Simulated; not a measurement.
# Run report: NbC, geometry relaxation (part 1 of 3)

System: NbC (2 atoms in the cell).
Method: DFT PBE, scalar-relativistic, plane waves, PAW, spin-polarised.

The structure derives from an entry of the Crystallography Open Database. It belongs to a series of runs on one base structure; here: zigzag chain of atoms. Figures and captions count atoms from 1; the log counts them from 0 in places.

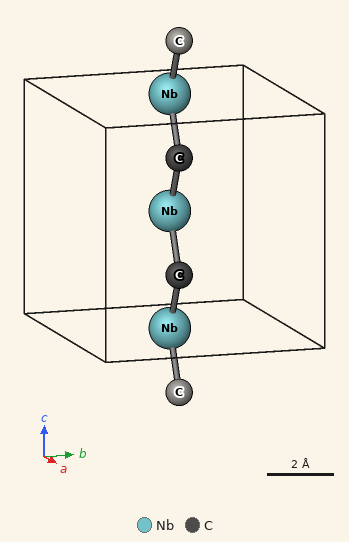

Fig. 1: The structure as given in the input (ball-and-stick view of the 2 repeat of the cell, with the vacuum cut short, seen slightly off an axis; neighbours outside the cell are drawn fainter).

Input file:
```yaml
crystal:
  lattice:
    - [9.9, 0.0, 0.0]
    - [0.0, 9.3, 0.0]
    - [0.0, 0.0, 3.6329199721]
  atoms:
    - { symbol: Nb, position: [0.4541297983, 0.5, 0.0], spin: 1.5 }
    - { symbol: C, position: [0.5458702017, 0.5, 0.5], spin: 0.5 }
basis:
  ecutwfc: 420
kpoints:
  mp_grid: { grid: [1, 1, 18] }
hamiltonian:
  xc: pbe
scf:
  occupations: { method: gaussian, width: 0.05 }
output:
  forces: true
  stress: true
  eigenvalues: true
  populations: true
  write_density: true
  write_potential: true
  elf: true
  volumetric_format: npy
magnetization:
  spin_polarized: true
relax:
  adjacent_minimum: "off"
  f_tol: 0.01
  max_steps: 45
  cell: { fix: [a, b, alpha, beta, gamma], stress_tol: 0.03 }
```

Launched with:
```bash
dft run input.yaml --threads 2 --pin off --max-ram 5120MiB --backend cpu --events-out ev --progress --plain --runs-dir out
```

Log:
```
Engine: dft, aarch64-unknown-linux-gnu
Pseudopotentials: kind: paw
Pseudopotential: Nb, paw, valence charge 13, recommended cutoff 420 eV (normal), Nb.paw
Pseudopotential: C, paw, valence charge 4, recommended cutoff 420 eV (normal), C.paw
Functional definition: PBE
  parameter kappa = 0.804
  parameter beta = 0.06672455060314922
  exchange = pbe_x(kappa = kappa, mu = beta*pi^2/3)
  correlation = pbe_c(beta = beta)
Crystal: 2 atoms, lattice volume = 334.483 Å³
Basis set: ecut = 420 eV, 6539 PW (Γ), exchange–correlation on 144×128×50 points (8 copies of the dense FFT grid, shifted against one another)
Bands: 14, of which v1, the nominal top of the filled ones, is band 9 counted from 1 (8 counted from 0)
Symmetry: 4 space group operations
Space group: Pmm2 (ITA 25), of the structure as read, at distance tolerance 6.9e-5 Å
Magnetic group: BNS 25.57 (UNI 155), of the structure as read, at distance tolerance 6.9e-5 Å
k-points: 10 of 18
Non-local potential: Nb, projectors of the file, l = 0: 3, l = 1: 2, l = 2: 2, l = 3: 1
Non-local potential: C, projectors of the file, l = 0: 2, l = 1: 2, l = 2: 1
PAW form: soft (Blöchl's): semilocal exchange-correlation on the pseudo side does not see the compensation charge
PAW one-centre angular grid: Nb, 590 points (default); XC on 64 Gauss nodes
PAW one-centre angular grid: C, 110 points (default); XC on 64 Gauss nodes
Initial density: superposition of atomic densities (neutral atoms: chi_scale 0, normalization atom)
Starting moments: Σ|m| = 2 μB on 2 of 2 sites
Initial wavefunctions: pseudopotential atomic-orbital guess
Functional: x = pbe(κ = 0.804, μ = 0.2195149727645171), c = pbe(β = 0.06672455060314922)
SCF iter   1: F=—  HF=-4794.248757 eV  |F-HF|=—  |Δ(HF+E_count)|=         —  Δρ=2.39e-2 (↑1.53e-2 ↓2.39e-2)  dr2=9.31e0  dr2_m=2.13e-1  M=1.000 μB ∫|m|=1.162 μB  β_m=0.30  ethr=3.10e-3  ⟨swp⟩=5.2  Hψ=1565  notcnv=0
Mixer restart at iter 1: flushing history
preconditioner: auto → LDOS  [metal: Δε(μ)=0.035 eV  Ē_g=4.158 eV  σ=0.050 eV  W_gap=0.38  n_scr=20 (ndim 8)  ℏωp=5.4 eV  f_vac=0.699  D(μ)=5.85/eV (n_scr^D=22)]
spin=Collinear: LDOS preconditioning applied to the charge; magnetization (m = ρ↑ − ρ↓) channel mixes plain (no charge-response kernel on spin).
SCF iter   2: F=—  HF=-4796.140261 eV  |F-HF|=—  |Δ(HF+E_count)|=    1.89e0  Δρ=1.55e-2 (↑1.01e-2 ↓1.55e-2)  dr2=4.19e0  dr2_m=1.20e-1  M=1.000 μB ∫|m|=1.193 μB  β_m=0.55  ethr=3.10e-3  ⟨swp⟩=2.7  Hψ=644  notcnv=0  defer=18
preconditioner: auto → Resta (q_TF=auto, 1.660 Å⁻¹)  ε∞=2.1  [insulator: Δε(μ)=0.049 eV  Ē_g=5.624 eV  σ=0.050 eV  W_gap=0.51  n_scr=20 (ndim 8)  ℏωp=6.0 eV  f_vac=0.703  D(μ)=4.99/eV (n_scr^D=20)  ε∞_Penn≈2.1  vacuum switching on, ρ_ref=2.3e-3 e/Å³]
spin=Collinear: Resta preconditioning applied to the charge; magnetization (m = ρ↑ − ρ↓) channel mixes plain (no charge-response kernel on spin).
SCF iter   3: F=—  HF=-4797.122184 eV  |F-HF|=—  |Δ(HF+E_count)|=   9.82e-1  Δρ=7.11e-3 (↑7.11e-3 ↓5.05e-3)  dr2=3.65e-1  dr2_m=1.40e-2  M=1.000 μB ∫|m|=1.350 μB  β_m=0.72  ethr=3.10e-3  ⟨swp⟩=3.9  Hψ=812  notcnv=0  defer=19
SCF iter   4: F=—  HF=-4797.298141 eV  |F-HF|=—  |Δ(HF+E_count)|=   1.76e-1  Δρ=2.46e-3 (↑2.32e-3 ↓2.46e-3)  dr2=1.17e-1  dr2_m=4.42e-3  M=1.000 μB ∫|m|=1.374 μB  β_m=0.66  ethr=2.15e-3  ⟨swp⟩=2.5  Hψ=566  notcnv=0  defer=20
SCF iter   5: F=—  HF=-4797.323913 eV  |F-HF|=—  |Δ(HF+E_count)|=         —  Δρ=1.23e-3 (↑1.23e-3 ↓9.79e-4)  dr2=1.42e-2  dr2_m=1.48e-3  M=1.000 μB ∫|m|=1.415 μB  β_m=0.66  ethr=6.88e-4  ⟨swp⟩=2.1  Hψ=470  notcnv=0  defer=20
SCF iter   6: F=—  HF=-4797.329063 eV  |F-HF|=—  |Δ(HF+E_count)|=   5.15e-3  Δρ=7.04e-4 (↑7.04e-4 ↓3.93e-4)  dr2=1.85e-3  dr2_m=5.24e-4  M=1.000 μB ∫|m|=1.432 μB  β_m=0.83  ethr=8.32e-5  ⟨swp⟩=2.3  Hψ=440  notcnv=0  defer=20
SCF iter   7: F=—  HF=-4797.330382 eV  |F-HF|=—  |Δ(HF+E_count)|=   1.32e-3  Δρ=1.05e-4 (↑7.13e-5 ↓1.05e-4)  dr2=1.61e-4  dr2_m=9.59e-6  M=1.000 μB ∫|m|=1.447 μB  β_m=0.78  ethr=1.09e-5  ⟨swp⟩=2.3  Hψ=470  notcnv=0  defer=20
SCF iter   8: F=—  HF=-4797.330398 eV  |F-HF|=—  |Δ(HF+E_count)|=   1.63e-5  Δρ=5.18e-5 (↑5.18e-5 ↓3.22e-5)  dr2=6.05e-6  dr2_m=4.25e-6  M=1.000 μB ∫|m|=1.451 μB  β_m=0.81  ethr=9.47e-7  ⟨swp⟩=2.5  Hψ=411  notcnv=0  defer=20
SCF iter   9: F=—  HF=-4797.330401 eV  |F-HF|=—  |Δ(HF+E_count)|=   3.32e-6  Δρ=2.14e-5 (↑2.10e-5 ↓2.14e-5)  dr2=5.85e-7  dr2_m=1.30e-6  M=1.000 μB ∫|m|=1.452 μB  β_m=0.90  ethr=3.56e-8  ⟨swp⟩=2.0  Hψ=425  notcnv=0  defer=20
SCF iter  10: F=—  HF=-4797.330403 eV  |F-HF|=—  |Δ(HF+E_count)|=   1.59e-6  Δρ=1.59e-5 (↑1.59e-5 ↓7.70e-6)  dr2=1.08e-6  dr2_m=2.95e-7  M=1.000 μB ∫|m|=1.454 μB  β_m=0.78  ethr=3.44e-9  ⟨swp⟩=2.5  Hψ=486  notcnv=0  defer=20
SCF iter  11: F=—  HF=-4797.330403 eV  |F-HF|=—  |Δ(HF+E_count)|=   3.48e-7  Δρ=4.71e-6 (↑4.71e-6 ↓2.94e-6)  dr2=4.75e-8  dr2_m=3.98e-8  M=1.000 μB ∫|m|=1.454 μB  β_m=0.89  ethr=3.44e-9  ⟨swp⟩=2.0  Hψ=431  notcnv=0  defer=20
SCF iter  12: F=—  HF=-4797.330403 eV  |F-HF|=—  |Δ(HF+E_count)|=   4.84e-8  Δρ=8.27e-7 (↑8.27e-7 ↓7.74e-7)  dr2=1.80e-9  dr2_m=1.60e-9  M=1.000 μB ∫|m|=1.455 μB  β_m=0.95  ethr=2.79e-10  ⟨swp⟩=2.4  Hψ=460  notcnv=0  defer=20
SCF iter  13: F=-4797.330403 eV  HF=-4797.330403 eV  |F-HF|=7.55e-11  |Δ(HF+E_count)|=   2.88e-9  Δρ=2.96e-7 (↑2.96e-7 ↓1.16e-7)  dr2=1.55e-10  dr2_m=1.05e-10  M=1.000 μB ∫|m|=1.455 μB  ethr=1.06e-11  ⟨swp⟩=10.3  Hψ=1881  notcnv=0
SCF 1 converged in 13 iterations: F = -4797.330403 eV  dr2 = 1.55e-10
  greatest PAW one-centre occupation: 0.998 electrons in one spin orbital (limit 2), on the Nb atom at site 0 (counted from 0), in its partial waves of l = 0
relax step   1: F+E_penalty+E_count = -4797.33040339 eV  Δ(F+E_penalty+E_count) = +0.000e0 eV  max|allowed force component| = 1.287e0 eV/Å  Δτ_max = 0.0000 Å  P = -1.591 GPa  Ω = 334.483 Å³  fix = [a, b, alpha, beta, gamma]  reactions: a -0.616, b -0.007 GPa  (13 SCF iters, dr2 threshold 1.00e-7 eV, accepted)
Crystal: 2 atoms, lattice volume = 317.924 Å³
Basis set: ecut = 420 eV, 6261 PW (Γ), exchange–correlation on 144×128×50 points (8 copies of the dense FFT grid, shifted against one another)
Initial density: handed on by an earlier stage of this run
Starting moments: Σ|m| = 2 μB on 2 of 2 sites; this step starts from the density that it was given
Initial wavefunctions: those handed on with the density
iter 1 solved again at ethr=6.50e-4 eV; its pass at ethr=3.10e-3 eV (dr2=1.11e-1 eV) is discarded
SCF iter   1: F=—  HF=-4797.569523 eV  |F-HF|=—  |Δ(HF+E_count)|=         —  Δρ=3.21e-3 (↑3.21e-3 ↓2.44e-3)  dr2=1.12e-1  dr2_m=4.72e-3  M=1.000 μB ∫|m|=1.339 μB  β_m=0.30  ethr=6.50e-4  ⟨swp⟩=1.0  Hψ=1948  notcnv=0
preconditioner: auto → LDOS  [metal: Δε(μ)=0.032 eV  Ē_g=5.658 eV  σ=0.050 eV  W_gap=0.34  n_scr=20 (ndim 8)  ℏωp=6.2 eV  f_vac=0.731  D(μ)=3.66/eV (n_scr^D=16)]
spin=Collinear: LDOS preconditioning applied to the charge; magnetization (m = ρ↑ − ρ↓) channel mixes plain (no charge-response kernel on spin).
SCF iter   2: F=—  HF=-4797.620585 eV  |F-HF|=—  |Δ(HF+E_count)|=   5.11e-2  Δρ=1.79e-3 (↑1.79e-3 ↓1.30e-3)  dr2=2.61e-2  dr2_m=2.58e-3  M=1.000 μB ∫|m|=1.338 μB  β_m=0.44  ethr=6.50e-4  ⟨swp⟩=2.0  Hψ=466  notcnv=0
SCF iter   3: F=—  HF=-4797.647926 eV  |F-HF|=—  |Δ(HF+E_count)|=   2.73e-2  Δρ=6.47e-4 (↑6.47e-4 ↓4.99e-4)  dr2=1.91e-3  dr2_m=5.38e-4  M=1.000 μB ∫|m|=1.332 μB  β_m=0.61  ethr=1.54e-4  ⟨swp⟩=2.0  Hψ=480  notcnv=0
SCF iter   4: F=—  HF=-4797.649911 eV  |F-HF|=—  |Δ(HF+E_count)|=   1.98e-3  Δρ=2.04e-4 (↑2.01e-4 ↓2.04e-4)  dr2=2.89e-4  dr2_m=4.52e-5  M=1.000 μB ∫|m|=1.325 μB  β_m=0.74  ethr=1.12e-5  ⟨swp⟩=2.5  Hψ=552  notcnv=0
SCF iter   5: F=—  HF=-4797.650163 eV  |F-HF|=—  |Δ(HF+E_count)|=   2.52e-4  Δρ=5.54e-5 (↑5.54e-5 ↓4.89e-5)  dr2=1.80e-5  dr2_m=4.16e-6  M=1.000 μB ∫|m|=1.320 μB  β_m=0.87  ethr=1.70e-6  ⟨swp⟩=2.4  Hψ=492  notcnv=0
SCF iter   6: F=—  HF=-4797.650210 eV  |F-HF|=—  |Δ(HF+E_count)|=   4.71e-5  Δρ=1.93e-5 (↑1.93e-5 ↓1.59e-5)  dr2=1.03e-6  dr2_m=7.65e-7  M=1.000 μB ∫|m|=1.317 μB  β_m=0.94  ethr=1.06e-7  ⟨swp⟩=2.4  Hψ=504  notcnv=0
SCF iter   7: F=—  HF=-4797.650212 eV  |F-HF|=—  |Δ(HF+E_count)|=   2.04e-6  Δρ=7.18e-6 (↑7.18e-6 ↓5.69e-6)  dr2=3.92e-7  dr2_m=7.41e-8  M=1.000 μB ∫|m|=1.316 μB  β_m=0.94  ethr=6.07e-9  ⟨swp⟩=2.0  Hψ=432  notcnv=0
iter 8 did not close the SCF: its close was put off for a magnetic moment that had not settled (scf_convergence_deferred on its scf_iter line)
SCF iter   8: F=-4797.650212 eV  HF=-4797.650212 eV  |F-HF|=5.04e-9  |Δ(HF+E_count)|=   1.92e-7  Δρ=2.83e-6 (↑2.50e-6 ↓2.83e-6)  dr2=4.16e-8  dr2_m=1.04e-8  M=1.000 μB ∫|m|=1.315 μB  β_m=0.93  ethr=1.18e-9  ⟨swp⟩=11.6  Hψ=1994  notcnv=0
SCF iter   9: F=-4797.650212 eV  HF=-4797.650212 eV  |F-HF|=6.13e-9  |Δ(HF+E_count)|=   2.73e-8  Δρ=1.05e-6 (↑7.86e-7 ↓1.05e-6)  dr2=1.23e-8  dr2_m=7.79e-10  M=1.000 μB ∫|m|=1.315 μB  ethr=2.44e-10  ⟨swp⟩=7.2  Hψ=1730  notcnv=0
the starting moments were not kept: 1 of 2 ended reversed and 1 kept their direction, counting a site from 0.1 of the cell's largest site moment. The largest reversed, site 1 (counted from 0, in the order of the report's site_moments_mub), started with +0.5 μB and closes at -1.1e-1 μB in its sphere.
SCF 2 converged in 9 iterations: F = -4797.650212 eV  dr2 = 1.23e-8
[... from here on the iterations of each SCF are left out, up to the last one ...]
relax step   2: F+E_penalty+E_count = -4797.65021240 eV  Δ(F+E_penalty+E_count) = -3.198e-1 eV  max|allowed force component| = 6.399e-2 eV/Å  Δτ_max = 0.0057 Å  P = -0.568 GPa  Ω = 317.924 Å³  energy of the carried Pulay correction = +1.729e-3 eV  fix = [a, b, alpha, beta, gamma]  reactions: a -0.022, b -0.007 GPa  (9 SCF iters, dr2 threshold 2.00e-7 eV, accepted)
Crystal: 2 atoms, lattice volume = 301.828 Å³
Basis set: ecut = 420 eV, 5937 PW (Γ), exchange–correlation on 144×128×50 points (8 copies of the dense FFT grid, shifted against one another)
preconditioner: auto → Resta (q_TF=auto, 1.689 Å⁻¹)  ε∞=2.2  [insulator: Δε(μ)=0.070 eV  Ē_g=5.789 eV  σ=0.050 eV  W_gap=0.57  n_scr=20 (ndim 8)  ℏωp=6.4 eV  f_vac=0.728  D(μ)=4.31/eV (n_scr^D=20)  ε∞_Penn≈2.2  vacuum switching on, ρ_ref=2.4e-3 e/Å³]
spin=Collinear: Resta preconditioning applied to the charge; magnetization (m = ρ↑ − ρ↓) channel mixes plain (no charge-response kernel on spin).
preconditioner: auto → LDOS  [metal: Δε(μ)=0.040 eV  Ē_g=5.783 eV  σ=0.050 eV  W_gap=0.42  n_scr=20 (ndim 8)  ℏωp=6.4 eV  f_vac=0.728  D(μ)=3.76/eV (n_scr^D=20)]
spin=Collinear: LDOS preconditioning applied to the charge; magnetization (m = ρ↑ − ρ↓) channel mixes plain (no charge-response kernel on spin).
the starting moments were not kept: 1 of 2 ended reversed and 1 kept their direction, counting a site from 0.1 of the cell's largest site moment. The largest reversed, site 1 (counted from 0, in the order of the report's site_moments_mub), started with +0.5 μB and closes at -6.8e-2 μB in its sphere.
SCF 3 converged in 10 iterations: F = -4797.774385 eV  dr2 = 5.78e-9
relax step   3: F+E_penalty+E_count = -4797.77438462 eV  Δ(F+E_penalty+E_count) = -1.242e-1 eV  max|allowed force component| = 2.479e-1 eV/Å  Δτ_max = 0.0494 Å  P = -0.112 GPa  Ω = 301.828 Å³  energy of the carried Pulay correction = +3.496e-3 eV  fix = [a, b, alpha, beta, gamma]  reactions: a +0.089, b -0.006 GPa  (10 SCF iters, dr2 threshold 2.00e-7 eV, accepted)
Crystal: 2 atoms, lattice volume = 291.148 Å³
Basis set: ecut = 420 eV, 5697 PW (Γ), exchange–correlation on 144×128×50 points (8 copies of the dense FFT grid, shifted against one another)
preconditioner: auto → LDOS  [metal: Δε(μ)=0.041 eV  Ē_g=5.902 eV  σ=0.050 eV  W_gap=0.42  n_scr=20 (ndim 8)  ℏωp=6.5 eV  f_vac=0.725  D(μ)=3.96/eV (n_scr^D=20)]
spin=Collinear: LDOS preconditioning applied to the charge; magnetization (m = ρ↑ − ρ↓) channel mixes plain (no charge-response kernel on spin).
the starting moments were not kept: 1 of 2 ended reversed and 1 kept their direction, counting a site from 0.1 of the cell's largest site moment. The largest reversed, site 1 (counted from 0, in the order of the report's site_moments_mub), started with +0.5 μB and closes at -9.6e-2 μB in its sphere.
SCF 4 converged in 10 iterations: F = -4797.791276 eV  dr2 = 2.55e-9
relax step   4: F+E_penalty+E_count = -4797.79127551 eV  Δ(F+E_penalty+E_count) = -1.689e-2 eV  max|allowed force component| = 1.753e-1 eV/Å  Δτ_max = 0.0471 Å  P = -0.102 GPa  Ω = 291.148 Å³  energy of the carried Pulay correction = +4.719e-3 eV  fix = [a, b, alpha, beta, gamma]  reactions: a -0.144, b -0.004 GPa  (10 SCF iters, dr2 threshold 2.00e-7 eV, accepted)
Crystal: 2 atoms, lattice volume = 291.403 Å³
preconditioner: auto → Resta (q_TF=auto, 1.699 Å⁻¹)  ε∞=2.2  [insulator: Δε(μ)=0.079 eV  Ē_g=5.938 eV  σ=0.050 eV  W_gap=0.67  n_scr=20 (ndim 8)  ℏωp=6.5 eV  f_vac=0.725  D(μ)=3.12/eV (n_scr^D=12)  ε∞_Penn≈2.2  vacuum switching on, ρ_ref=2.6e-3 e/Å³]
spin=Collinear: Resta preconditioning applied to the charge; magnetization (m = ρ↑ − ρ↓) channel mixes plain (no charge-response kernel on spin).
the starting moments were not kept: 1 of 2 ended reversed and 1 kept their direction, counting a site from 0.1 of the cell's largest site moment. The largest reversed, site 1 (counted from 0, in the order of the report's site_moments_mub), started with +0.5 μB and closes at -9.4e-2 μB in its sphere.
SCF 5 converged in 9 iterations: F = -4797.792118 eV  dr2 = 1.73e-8
relax step   5: F+E_penalty+E_count = -4797.79211788 eV  Δ(F+E_penalty+E_count) = -8.424e-4 eV  max|allowed force component| = 2.598e-2 eV/Å  Δτ_max = 0.0067 Å  P = +0.011 GPa  Ω = 291.403 Å³  energy of the carried Pulay correction = +4.689e-3 eV  fix = [a, b, alpha, beta, gamma]  reactions: a -0.023, b -0.004 GPa  (9 SCF iters, dr2 threshold 2.00e-7 eV, accepted)
Crystal: 2 atoms, lattice volume = 293.476 Å³
Basis set: ecut = 420 eV, 5753 PW (Γ), exchange–correlation on 144×128×50 points (8 copies of the dense FFT grid, shifted against one another)
preconditioner: auto → LDOS  [metal: Δε(μ)=0.046 eV  Ē_g=5.906 eV  σ=0.050 eV  W_gap=0.40  n_scr=10 (ndim 8)  ℏωp=6.5 eV  f_vac=0.726  D(μ)=2.81/eV (n_scr^D=10)]
spin=Collinear: LDOS preconditioning applied to the charge; magnetization (m = ρ↑ − ρ↓) channel mixes plain (no charge-response kernel on spin).
the starting moments were not kept: 1 of 2 ended reversed and 1 kept their direction, counting a site from 0.1 of the cell's largest site moment. The largest reversed, site 1 (counted from 0, in the order of the report's site_moments_mub), started with +0.5 μB and closes at -8.9e-2 μB in its sphere.
SCF 6 converged in 8 iterations: F = -4797.792057 eV  dr2 = 2.26e-9
relax step   6: F+E_penalty+E_count = -4797.79205685 eV  Δ(F+E_penalty+E_count) = +6.104e-5 eV  max|allowed force component| = 4.515e-2 eV/Å  Δτ_max = 0.0060 Å  P = -0.044 GPa  Ω = 293.476 Å³  energy of the carried Pulay correction = +4.449e-3 eV  fix = [a, b, alpha, beta, gamma]  reactions: a -0.066, b -0.005 GPa  (8 SCF iters, dr2 threshold 4.22e-8 eV, accepted)
Crystal: 2 atoms, lattice volume = 293.046 Å³
Basis set: ecut = 420 eV, 5745 PW (Γ), exchange–correlation on 144×128×50 points (8 copies of the dense FFT grid, shifted against one another)
preconditioner: auto → LDOS  [metal: Δε(μ)=0.061 eV  Ē_g=5.888 eV  σ=0.050 eV  W_gap=0.48  n_scr=10 (ndim 8)  ℏωp=6.5 eV  f_vac=0.726  D(μ)=2.79/eV (n_scr^D=10)]
spin=Collinear: LDOS preconditioning applied to the charge; magnetization (m = ρ↑ − ρ↓) channel mixes plain (no charge-response kernel on spin).
the starting moments were not kept: 1 of 2 ended reversed and 1 kept their direction, counting a site from 0.1 of the cell's largest site moment. The largest reversed, site 1 (counted from 0, in the order of the report's site_moments_mub), started with +0.5 μB and closes at -8.9e-2 μB in its sphere.
SCF 7 converged in 7 iterations: F = -4797.792161 eV  dr2 = 1.69e-9
relax step   7: F+E_penalty+E_count = -4797.79216071 eV  Δ(F+E_penalty+E_count) = -1.039e-4 eV  max|allowed force component| = 1.156e-2 eV/Å  Δτ_max = 0.0006 Å  P = -0.019 GPa  Ω = 293.046 Å³  energy of the carried Pulay correction = +4.498e-3 eV  fix = [a, b, alpha, beta, gamma]  reactions: a -0.046, b -0.005 GPa  (7 SCF iters, dr2 threshold 1.27e-7 eV, accepted)
Crystal: 2 atoms, lattice volume = 293.247 Å³
preconditioner: auto → Resta (q_TF=auto, 1.697 Å⁻¹)  ε∞=2.2  [insulator: Δε(μ)=0.068 eV  Ē_g=5.888 eV  σ=0.050 eV  W_gap=0.52  n_scr=20 (ndim 8)  ℏωp=6.5 eV  f_vac=0.726  D(μ)=2.76/eV (n_scr^D=10)  ε∞_Penn≈2.2  vacuum switching on, ρ_ref=2.5e-3 e/Å³]
spin=Collinear: Resta preconditioning applied to the charge; magnetization (m = ρ↑ − ρ↓) channel mixes plain (no charge-response kernel on spin).
the starting moments were not kept: 1 of 2 ended reversed and 1 kept their direction, counting a site from 0.1 of the cell's largest site moment. The largest reversed, site 1 (counted from 0, in the order of the report's site_moments_mub), started with +0.5 μB and closes at -8.8e-2 μB in its sphere.
SCF 8 converged in 7 iterations: F = -4797.792148 eV  dr2 = 7.02e-10
relax step   8: F+E_penalty+E_count = -4797.79214801 eV  Δ(F+E_penalty+E_count) = +1.270e-5 eV  max|allowed force component| = 1.847e-3 eV/Å  Δτ_max = 0.0011 Å  P = -0.015 GPa  Ω = 293.247 Å³  energy of the carried Pulay correction = +4.475e-3 eV  fix = [a, b, alpha, beta, gamma]  reactions: a -0.041, b -0.005 GPa  (7 SCF iters, dr2 threshold 8.36e-9 eV, accepted)
Basis set: ecut = 420 eV, 5745 PW (Γ), exchange–correlation on 144×128×48 points (8 copies of the dense FFT grid, shifted against one another)
Initial wavefunctions: pseudopotential atomic-orbital guess (no wavefunctions were taken with the density)
iter 1 solved again at ethr=3.38e-7 eV; its pass at ethr=3.10e-3 eV (dr2=5.75e-5 eV) is discarded
```

Timing: the PBE cell relaxation behind this (2 atoms in its input) took 78 s of wall time on 2 threads of Arm Neoverse V1, with a peak memory of 0.54 GiB. The host was shared, and the program was a development build.
